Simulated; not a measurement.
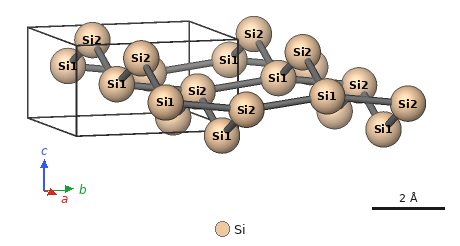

Reference structure: crystalline Si (set up in Imma). The picture is a ball-and-stick view of the conventional cell (2 times the calculation's cell), repeated 2 × 2 × 1 with one cell outlined, seen slightly off an axis. Lengths and directions refer to the drawn axes.

The calculation used DFT, LDA, PAW with the program's default frozen-core files, scalar-relativistic. Set-up: plane-wave cutoff 420 eV; k-point mesh 16 × 16 × 16; occupations fermi dirac; smearing width 0.05 eV; no spin polarisation.

The variant: All lengths are scaled by +1.6 % (volume +5.0 %), the atoms keeping their fractional coordinates. No relaxation follows.

The input:
```yaml
crystal:
  lattice:
    - [-2.2879081992, 2.4073347711, 1.2959053549]
    - [2.2879081992, -2.4073347711, 1.2959053549]
    - [2.2879081992, 2.4073347711, -1.2959053549]
  atoms:
    - { symbol: Si, position: [0.807, 0.557, 0.25] }
    - { symbol: Si, position: [0.193, 0.443, 0.75] }
kpoints:
  mp_grid: { grid: [16, 16, 16] }
scf:
  occupations: { method: fermi_dirac, width: 0.05 }
hamiltonian:
  xc: lda
  pseudopotentials: { kind: paw }
output:
  forces: true
  stress: true
  eigenvalues: true
  efg: { contact_densities: true }
```

Launched with:
```bash
dft run input.yaml --threads 1 --pin off --max-ram 3072MiB --backend cpu --events-out ev --progress --plain --runs-dir out
```

**Predict the response.**

It lowers the energy by 30.0 meV per atom. Pressure: 10.8 GPa before, 3.6 GPa after. The principal stresses (compression positive) are 4.4 GPa along b, 3.4 GPa along c, 3.1 GPa along a. The largest forces, 0.054 eV/Å, act on Si1 and Si2; on Si2 it points along −c. Among the bonded contacts that change: Si–Si 2.550 → 2.592 Å, Si–Si 2.457 → 2.497 Å, Si–Si 2.386 → 2.425 Å. The space group stays Imma (No. 74).

Drawn alike, the variant:

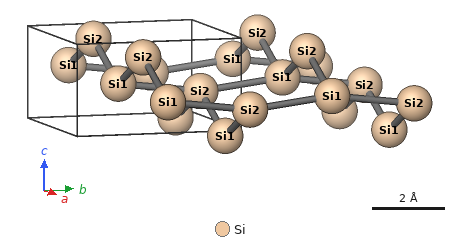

Of two timed runs behind this (inputs of 2 atoms), the shorter took 4.1 s of wall time and the longer 21 s, on one thread of Intel Xeon 6975P-C (Granite Rapids). The hosts were shared, so the times are rough. The program was a development build.
